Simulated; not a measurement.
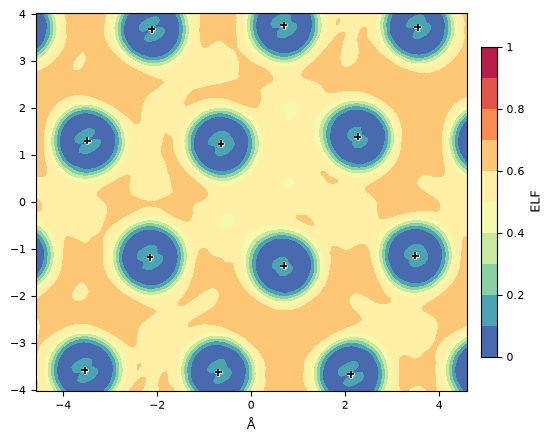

The electron localisation function on a plane through atoms (crosses mark nuclei in the plane).

Theory: DFT r2SCAN, scalar-relativistic, plane waves, PAW.

Candidates:
A. SiC, a = 3.08 Å, b = 3.08 Å, c = 5.05 Å, α = 90.00°, β = 90.00°, γ = 120.00°. Space group P6₃mc.
B. BiTe, a = 6.47 Å, b = 6.47 Å, c = 6.47 Å, α = 90.00°, β = 90.00°, γ = 90.00°. Space group Fm-3m; computed without spin polarisation.
C. Al (cell with a defect), a = 8.47 Å, b = 8.47 Å, c = 8.47 Å, α = 60.00°, β = 60.00°, γ = 60.00°. 

> Which system is this?

Candidate C: Al on the (100) plane of the calculation cell, which holds Al.

Time and hardware: 3 timed runs behind this needed 2.1 to 4.9 min of wall time each, on 1 to 8 threads of AMD EPYC 7571 or Intel Xeon Platinum 8259CL (Skylake/Cascade Lake). Shared hosts; development build.
